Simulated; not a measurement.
**NaBi: density, localisation and related maps**

```cif
data_structure
_symmetry_space_group_name_H-M 'P 1'
_symmetry_Int_Tables_number 1
_cell_length_a 3.3805
_cell_length_b 3.3805
_cell_length_c 4.7488
_cell_angle_alpha 90.000
_cell_angle_beta 90.000
_cell_angle_gamma 90.000
_cell_volume 54.27
loop_
_atom_site_label
_atom_site_type_symbol
_atom_site_fract_x
_atom_site_fract_y
_atom_site_fract_z
_atom_site_occupancy
Bi1 Bi 0.00000 0.00000 0.00000 1
Na1 Na 0.50000 0.50000 0.50000 1
```

Space group P4/mmm; a structure from a database of computed crystals, not necessarily the ambient phase.

Computed with Kohn-Sham DFT of a periodic cell, PBE with D3(BJ), built-in PAW.

In a PAW calculation such maps are meaningful between the atoms, not at the nuclei.

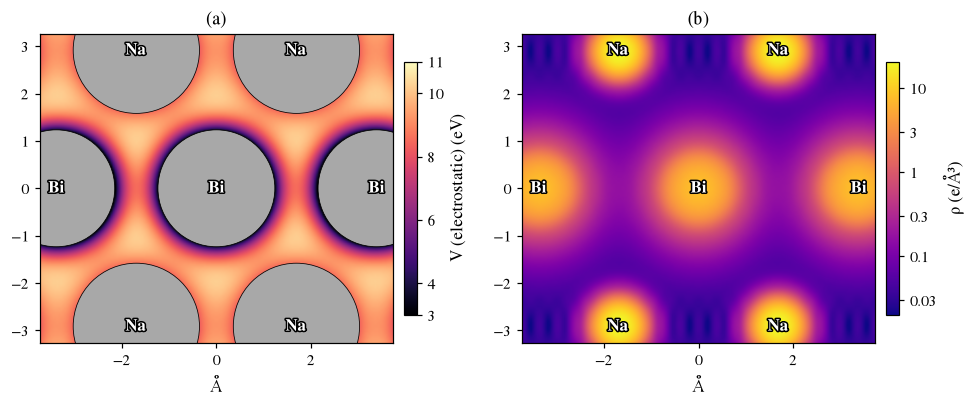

Figure 1. (a) electrostatic potential (local pseudopotential plus Hartree) felt by an electron; (b) valence charge density (pseudo) on the (011̄) plane of the conventional cell. Grey discs cover the atomic cores in the potential map.

### Read the bonding off the picture.

Atoms in the plane: Bi and Na. Na–Bi (3.37 Å): the density is about 0.11 e/Å³ at the midpoint, with its minimum of 0.06 e/Å³ about 1.3 Å from Na. Bi–Bi (3.38 Å): ρ at the midpoint is about 0.17 e/Å³. Between the atoms the lowest density in this plane is 0.02 e/Å³. Outside the cores the potential energy rises away from the atoms and is highest about 1.9 Å from the nearest atoms; its zero is arbitrary.

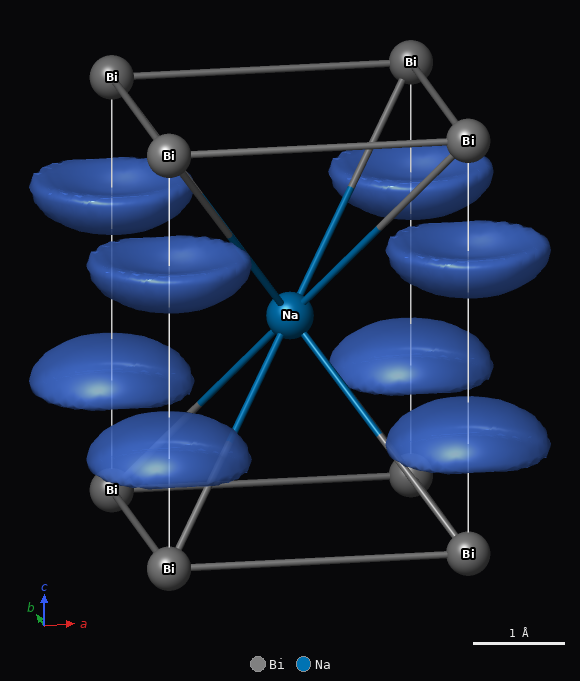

Figure 2. Isosurface of the electron localisation function at 0.55 (blue), seen slightly off an axis. Core shells and regions of very low density are left out. Sticks mark near contacts.

### Where are the electrons localised?

At this value the surface marks out two lobes on Bi, pointing away from the bonds (lone pairs), counted in one cell of 2 atoms. Any copies at cell faces, edges or corners count once.


Na–Bi (3.37 Å): the ELF peaks at about 0.50 in the valence shell of Bi, 1.5 Å from its nucleus, and is about 0.45 at the midpoint. Bi–Bi (3.38 Å): the ELF is about 0.35 at the midpoint.

### Does the calculation give a band gap?

It has no gap at the Fermi level in this calculation.

The PBE+D3(BJ) cell relaxation behind this (2 atoms in its input) needed 29 s of wall time on 2 threads of Intel Xeon at 2.5 GHz (Skylake/Cascade Lake), with a peak memory of 0.4 GiB. Launch command: `dft run input.yaml --threads 2 --pin off --max-ram 5632MiB --backend cpu --events-out ev --progress --plain --runs-dir out`. The host was shared, so the time is rough. The program was a development build.
